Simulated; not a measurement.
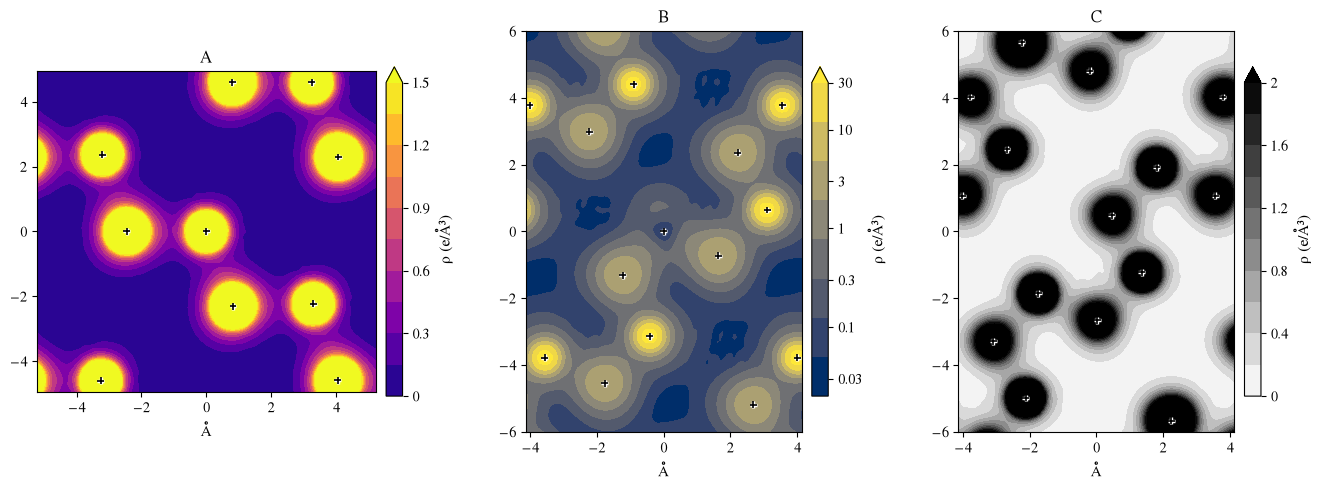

The valence pseudo-density of 3 systems, each on a plane through atoms (crosses mark nuclei in the plane).

Method: DFT PBEsol, scalar-relativistic, plane waves, PAW.

System 1: Ga17SiN18 (cell charge +1, with a compensating background) (cell with a defect), the (011̄) plane of the calculation cell. 

```cif
data_structure
_symmetry_space_group_name_H-M 'P 1'
_symmetry_Int_Tables_number 1
_cell_length_a 7.5682
_cell_length_b 7.5682
_cell_length_c 7.5682
_cell_angle_alpha 78.222
_cell_angle_beta 78.222
_cell_angle_gamma 78.222
_cell_volume 409.41
loop_
_atom_site_label
_atom_site_type_symbol
_atom_site_fract_x
_atom_site_fract_y
_atom_site_fract_z
_atom_site_occupancy
Si1 Si 0.05565 0.05565 0.38898 1
Ga1 Ga 0.38735 0.05725 0.05447 1
Ga2 Ga 0.72114 0.38735 0.39058 1
Ga3 Ga 0.38735 0.72114 0.39058 1
Ga4 Ga 0.05725 0.38735 0.05447 1
Ga5 Ga 0.72114 0.05725 0.72069 1
Ga6 Ga 0.38971 0.38971 0.72304 1
Ga7 Ga 0.72182 0.72182 0.05515 1
Ga8 Ga 0.05725 0.72114 0.72069 1
Ga9 Ga 0.11340 0.77909 0.11242 1
Ga10 Ga 0.44487 0.77749 0.77820 1
Ga11 Ga 0.77909 0.11340 0.11242 1
Ga12 Ga 0.44487 0.44487 0.11082 1
Ga13 Ga 0.11251 0.11251 0.77539 1
Ga14 Ga 0.77909 0.77909 0.44674 1
Ga15 Ga 0.44206 0.11251 0.44584 1
Ga16 Ga 0.77749 0.44487 0.77820 1
Ga17 Ga 0.11251 0.44206 0.44584 1
N1 N 0.94032 0.94032 0.27365 1
N2 N 0.26255 0.93076 0.92900 1
N3 N 0.59566 0.26255 0.26409 1
N4 N 0.26255 0.59566 0.26409 1
N5 N 0.93076 0.26255 0.92900 1
N6 N 0.59566 0.93076 0.59589 1
N7 N 0.26440 0.26440 0.59774 1
N8 N 0.59697 0.59697 0.93030 1
N9 N 0.93076 0.59566 0.59589 1
N10 N 0.29831 0.99097 0.32430 1
N11 N 0.65405 0.98602 0.98738 1
N12 N 0.99097 0.29831 0.32430 1
N13 N 0.65405 0.65405 0.31935 1
N14 N 0.31936 0.31936 0.98608 1
N15 N 0.99097 0.99097 0.63165 1
N16 N 0.65275 0.31936 0.65269 1
N17 N 0.98602 0.65405 0.98738 1
N18 N 0.31936 0.65275 0.65269 1
```

System 2: Zn15Se16 (cell charge −2, with a compensating background) (cell with a defect), the (010) plane of the calculation cell. The program warned that a starting moment wasn't kept; spin-polarised, but the moments vanished.

System 3: Ga17PbN18 (cell with a defect), the (101̄) plane of the calculation cell. Spin-polarised.

```
CELL_PARAMETERS angstrom
-4.77420 2.75639 -5.18520
4.77420 2.75639 -5.18520
0.00000 -5.51277 -5.18520
ATOMIC_POSITIONS crystal
Pb 0.05378 0.05378 0.38711
Ga 0.39222 0.05554 0.05284
Ga 0.71950 0.39222 0.38887
Ga 0.39222 0.71950 0.38887
Ga 0.05554 0.39222 0.05284
Ga 0.71950 0.05554 0.72555
Ga 0.38998 0.38998 0.72331
Ga 0.72340 0.72340 0.05673
Ga 0.05554 0.71950 0.72555
Ga 0.11132 0.77127 0.10461
Ga 0.44547 0.77842 0.77881
Ga 0.77127 0.11132 0.10461
Ga 0.44547 0.44547 0.11175
Ga 0.11344 0.11344 0.78649
Ga 0.77127 0.77127 0.44465
Ga 0.45316 0.11344 0.44677
Ga 0.77842 0.44547 0.77881
Ga 0.11344 0.45316 0.44677
N 0.90931 0.90931 0.24265
N 0.26512 0.92893 0.93314
N 0.59981 0.26512 0.26226
N 0.26512 0.59981 0.26226
N 0.92893 0.26512 0.93314
N 0.59981 0.92893 0.59846
N 0.26375 0.26375 0.59709
N 0.59699 0.59699 0.93032
N 0.92893 0.59981 0.59846
N 0.35454 0.97939 0.31272
N 0.64869 0.98514 0.98202
N 0.97939 0.35454 0.31272
N 0.64869 0.64869 0.31848
N 0.31913 0.31913 0.98652
N 0.97939 0.97939 0.68787
N 0.65318 0.31913 0.65246
N 0.98514 0.64869 0.98202
N 0.31913 0.65318 0.65246
```

Q: Which map belongs to which system?

A: Panel A is system 2, Zn15Se16: the plane holds Zn and Se. Zn–Se (2.45 Å): the density is about 0.46 e/Å³ at the midpoint. Panel B is system 1, Ga17SiN18: the plane holds Si, Ga and N. Si–N (1.79 Å): ρ at the midpoint is about 1 e/Å³. Panel C is system 3, Ga17PbN18: the plane holds Pb, Ga and N. Ga–N (1.91 Å): ρ at the midpoint is about 0.79 e/Å³.

Run times: 3 timed runs behind this (PBEsol relaxation; inputs of 31 to 36 atoms) needed 10 s to 2.1 min of wall time each, on 8 threads of AMD EPYC 7B13 (Zen 3) or AMD EPYC 9B14 (Zen 4). Launch command: `dft run input.yaml --threads 8 --pin off --max-ram 16384MiB --backend cpu --events-out ev --progress --plain --runs-dir out`. The hosts were shared, and the program was a development build.
